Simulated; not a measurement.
## VH$_{2}$ (Fm-3m): the states at the Fermi level

Input file:

```yaml
crystal:
  lattice:
    - [0.0, 2.1355, 2.1355]
    - [2.1355, 0.0, 2.1355]
    - [2.1355, 2.1355, 0.0]
  atoms:
    - { symbol: V, position: [0.0, 0.0, 0.0] }
    - { symbol: H, position: [0.25, 0.25, 0.25] }
    - { symbol: H, position: [0.75, 0.75, 0.75] }
basis:
  ecutwfc: 420
kpoints:
  mp_grid: { grid: [16, 16, 16] }
hamiltonian:
  xc: pbe
  pseudopotentials: { kind: paw }
scf:
  occupations: { method: gaussian, width: 0.05 }
output:
  forces: true
  eigenvalues: true
  eigenstates:
    nscf_kmesh: { grid: [34, 34, 34] }
    top_band: c6
    de_dk: true
    localisation: true
  stress: true
checkpoint:
  write: ck
  compress: false
  write_wavefunctions: false
  write_every: 100000
```

Launched as:

```sh
dft run input.yaml --threads 1 --pin off --max-ram 3072MiB --backend cpu --events-out ev --progress --plain --runs-dir out
```

Level of theory: DFT PBE, scalar-relativistic, plane waves, PAW; levels and slopes on a dense k mesh at the converged density. No spin polarisation. Mesh 34×34×34, interpolated with the band slopes. Unrelaxed database geometry (residual pressure −7 GPa).

## 1. The sheets

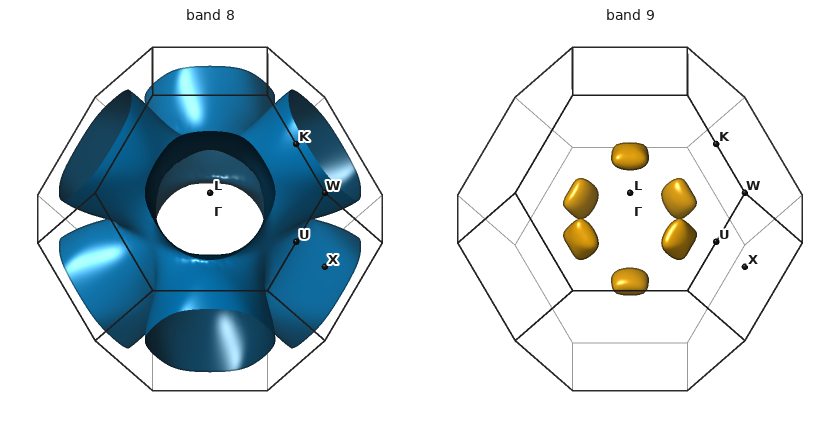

Fermi surface of this crystal. Each panel holds one band. The brighter face of a sheet looks towards empty states.

Question: What does each sheet look like, and where are the electron and hole pockets?

Answer: Two bands cross the Fermi level; this is a three-dimensional metal.

Band 8: an open network that joins neighbouring zones in all directions (the band is filled at Γ and L and empty at X).
Band 9: six electron pockets on the Γ–X line (each 0.13 % of the zone).

Question: How large are the density of states and the plasma frequency?

Answer: The density of states at the Fermi level is 1.4 states/eV per primitive cell. The intraband plasma frequency is 4.7 eV in all directions.

## 2. Weight on the atoms

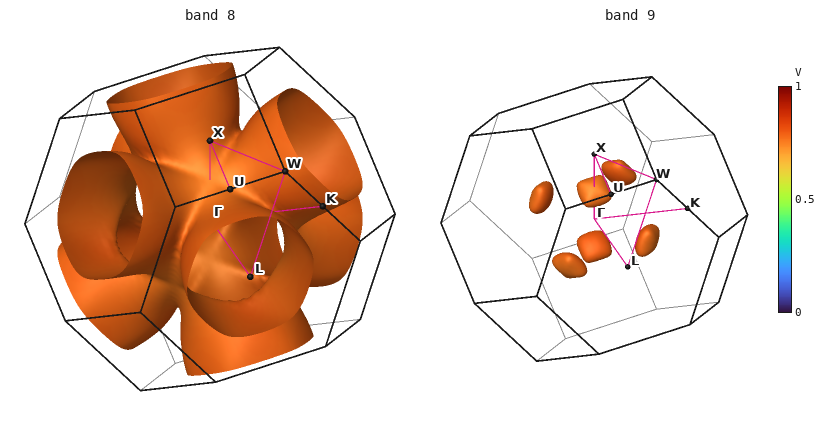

Fermi surface of this crystal, coloured by the weight of the states on V (Voronoi cells).

Question: How much V character do the sheets have, and what else?

Answer: Band 8 and band 9: V (78 %) and H (22 %).

## 3. Speeds

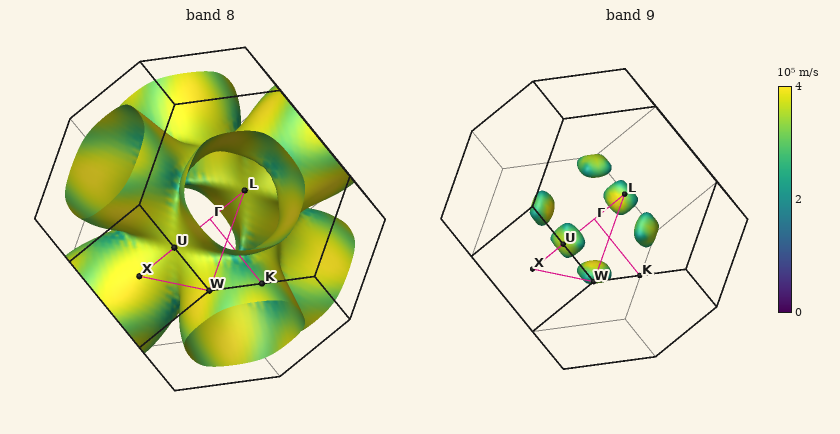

Fermi surface of this crystal, coloured by the Fermi speed.

Question: Give the range and mean of the Fermi speed for each band.

Answer: Band 8: 2.8 to 4.0 × 10⁵ m/s over most of the sheet, 3.5 × 10⁵ m/s on average over states. Band 9: 2.2 to 3.9 × 10⁵ m/s over most of the sheet, 3.0 × 10⁵ m/s on average over states.

Question: Which of these bands adds most to the density of states at the Fermi level?

Answer: Band 8, with 1.3 of 1.4 states/eV per cell.

## 4. Cuts and bands

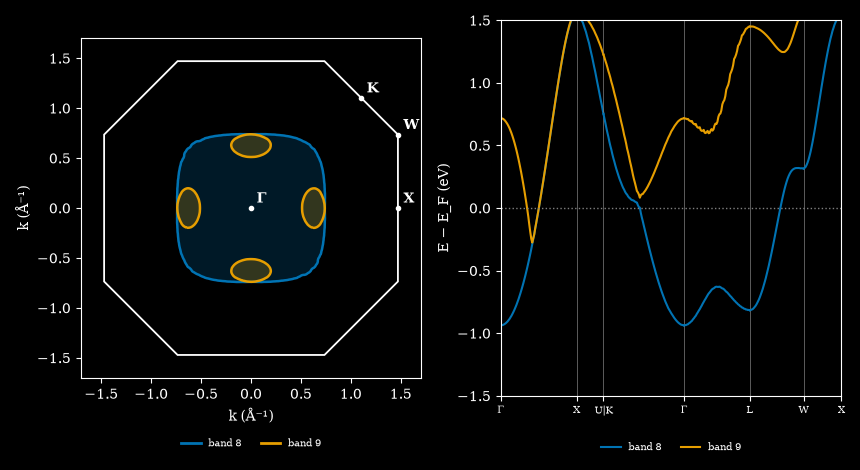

This crystal: cut through the Fermi surface in the plane through Γ, X and W, filled states shaded, and the bands that cross the Fermi level.

Question: For each band, read its level at the labelled points (eV from the Fermi level).

Answer:
| band | Γ | X | L |
| --- | --- | --- | --- |
| band 8 | −0.94 | above | −0.82 |
| band 9 | +0.72 | above | +1.45 |

Negative values are filled states; "above" and "below" lie outside the plotted window.

## 5. Nesting

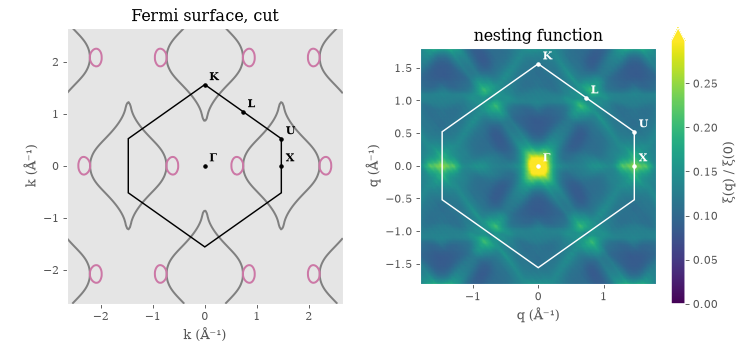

This crystal: a cut of the Fermi surface and the nesting function ξ(q) = Σ δ(ε_k) δ(ε_k+q) over all sheets (each δ a Gaussian as wide as the level changes between mesh points, at least 0.03 eV; heights depend on it), both in the plane through Γ, X and L.

Question: Where does the nesting function have its highest maximum apart from q = 0?

Answer: The highest maximum lies at X, at q = (−0.50, 0.00, −0.50) in units of the primitive reciprocal vectors. It reaches 0.27 of the value at q = 0, against a mean of 0.11. A peak of ξ alone doesn't prove an instability there.

A magnetic state wasn't tried and may lie lower. Necks and pockets thinner than about two mesh steps aren't resolved, so separate pockets may in truth be joined.

Cost: 25 s on 1 thread of Arm Neoverse N1 (shared host), peak memory 0.38 GiB.
